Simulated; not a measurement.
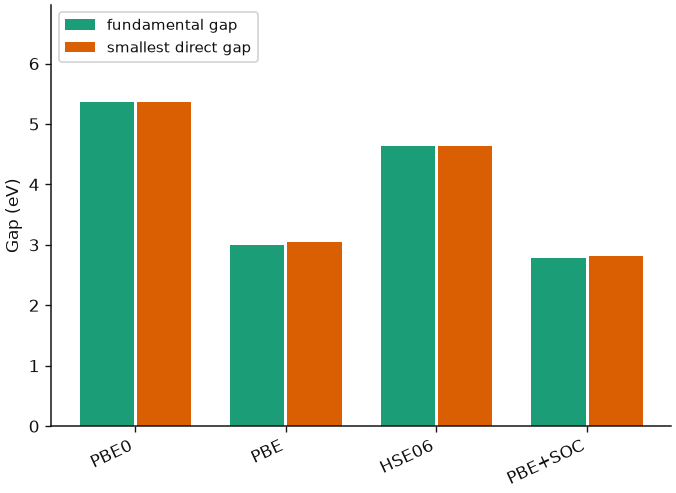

Gaps of LaBr$_{3}$, space group P6_3/m, 8 atoms in the cell, at several levels of theory on one cell (plane waves and PAW; edges over the mesh and the special points).

Question: How does the gap depend on the level, and does its kind change?

Answer: In rising order: PBE+SOC 2.78 eV, PBE 3.00 eV, HSE06 4.63 eV and PBE0 5.36 eV. It is direct in PBE0 and HSE06 and indirect in the others.

Timing: 4 timed runs behind this took 7.9 to 75 s of wall time each, on 2 threads of AMD EPYC 7R13 (Zen 3), plus one NVIDIA H100 GPU for 3 of the runs. Shared hosts; development build.
